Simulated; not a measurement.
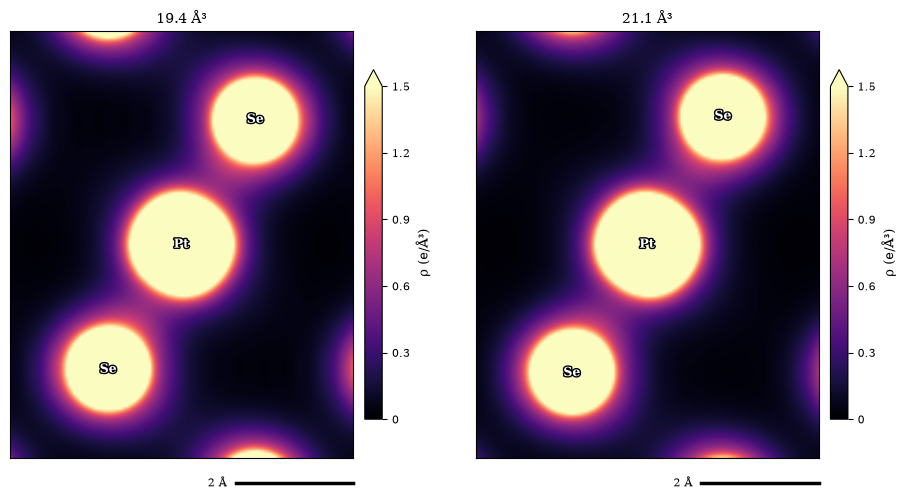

PtSe₂. The valence pseudo-density of cells scaled evenly to different volumes (given per atom above each panel), on the (110) plane of each (indices in the axes of the cell below), at one length scale and on one colour scale.

Computed with an electronic-structure code, Kohn-Sham DFT of a periodic cell, rPW86-PBE, built-in PAW.

In a PAW calculation such maps are meaningful between the atoms, not at the nuclei.

The largest cell:

```
Pt Se
1.0
     3.77301    0.00000    0.00000
    -1.88650    3.26752    0.00000
     0.00000    0.00000    5.12861
Pt Se
1 2
Direct
  0.00000 0.00000 0.00000
  0.66667 0.33333 0.75000
  0.33333 0.66667 0.25000
```

| volume (Å³/atom) | Pt–Se contact in the plane (Å) | ρ at its midpoint (e/Å³) | pressure (GPa) | 
| --- | --- | --- | --- |
| 19.45 | 2.461 | 0.633 | 21.6 | 
| 19.86 | 2.478 | ? | ? | 
| 21.08 | 2.528 | 0.561 | 8.7 | 

Question: Estimate the missing row, and compare with the calculation.

Answer: Over the known rows ln ρ falls by 1.80 per Å of Pt–Se distance (the line through the two), which gives 0.614 e/Å³ at 2.478 Å; the calculation gives 0.614 e/Å³. For the pressure, a straight line in volume between the neighbouring rows gives 18.4 GPa; the calculation gives 17.9, lower because pressure rises ever faster on compression.

Timing: 3 timed runs behind this (rPW86-PBE single point; inputs of 3 atoms) took 2.1 to 2.3 s of wall time each, on 2 threads of Arm Neoverse V2. Launch command: `dft run input.yaml --threads 2 --pin off --max-ram 5120MiB --backend cpu --events-out ev --progress --plain --runs-dir out`. The hosts were shared, and the program was a development build.
